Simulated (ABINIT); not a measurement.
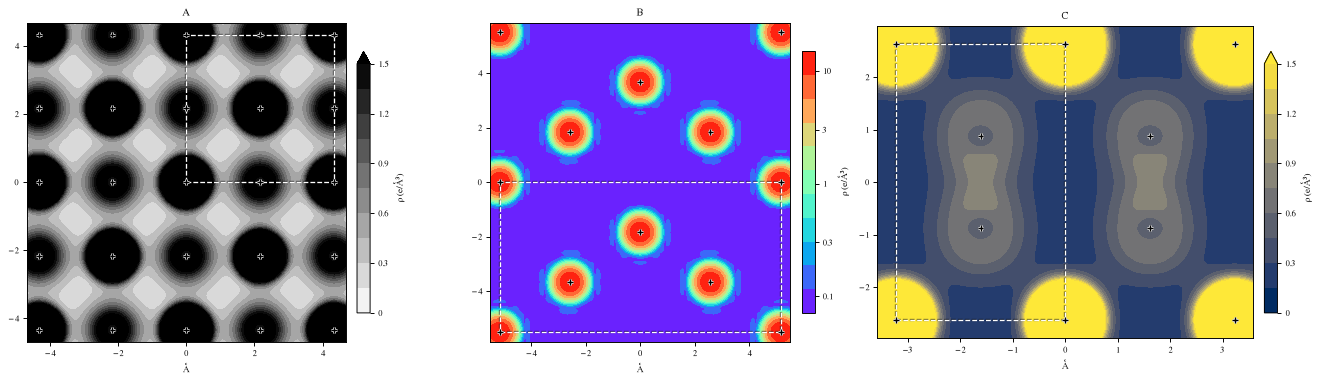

The valence electron density of 3 systems, each on a plane through atoms (crosses mark nuclei in the plane).

These are results of Kohn-Sham DFT of a periodic cell, LDA, JTH PAW LDA v2.0 in ABINIT 10.8.3, not measurements.

System 1: TiB$_{2}$, the (110) plane of the conventional cell. Space group P6/mmm; computed pressure about −11 GPa in this cell.

```xyz
3
Lattice="3.0292 0.0000 0.0000 -1.5146 2.6234 0.0000 0.0000 0.0000 3.2284" Properties=species:S:1:pos:R:3 pbc="T T T"
Ti    0.0000    0.0000    0.0000
B     1.5146    0.8744    1.6142
B     0.0000    1.7489    1.6142
```

System 2: TiC, the (001) plane of the conventional cell. Space group Fm-3m; a cell that goes back to a database of computed crystals (as listed there, or changed since), not necessarily the ambient phase; computed pressure about −12 GPa in this cell.

System 3: Mg, the (110) plane of the conventional cell. Space group P6₃/mmc; a cell that goes back to a database of computed crystals (as listed there, or changed since), not necessarily the ambient phase; computed pressure about −2 GPa in this cell.

```xyz
4
Lattice="3.1768 0.0000 0.0000 -1.5884 2.7512 0.0000 0.0000 0.0000 10.3189" Properties=species:S:1:pos:R:3 pbc="T T T"
Mg    1.5884    0.9171    7.7391
Mg    0.0000    0.0000    5.1594
Mg    0.0000    1.8342    2.5797
Mg    0.0000    0.0000    0.0000
```

Which map belongs to which system?

Panel A is system 2, TiC: the plane holds Ti and C. Ti–C (2.17 Å): ρ is about 0.51 e/Å³ halfway. Panel B is system 3, Mg: the plane holds Mg. Mg–Mg (3.17 Å): ρ is about 0.1 e/Å³ halfway. Panel C is system 1, TiB$_{2}$: the plane holds Ti and B. B–B (1.75 Å): ρ is about 0.81 e/Å³ halfway.

Wall times: LDA single point (2 runs, 2 to 3 atoms), 9.1 s each; LDA band structure (4 atoms), 2.2 min. They ran on one thread of various Arm Neoverse and Intel Xeon processors. Launch command: `abinit run.abi > log 2>&1`. The times give a sense of scale, and aren't a controlled comparison. The hosts were shared, so the times are rough.
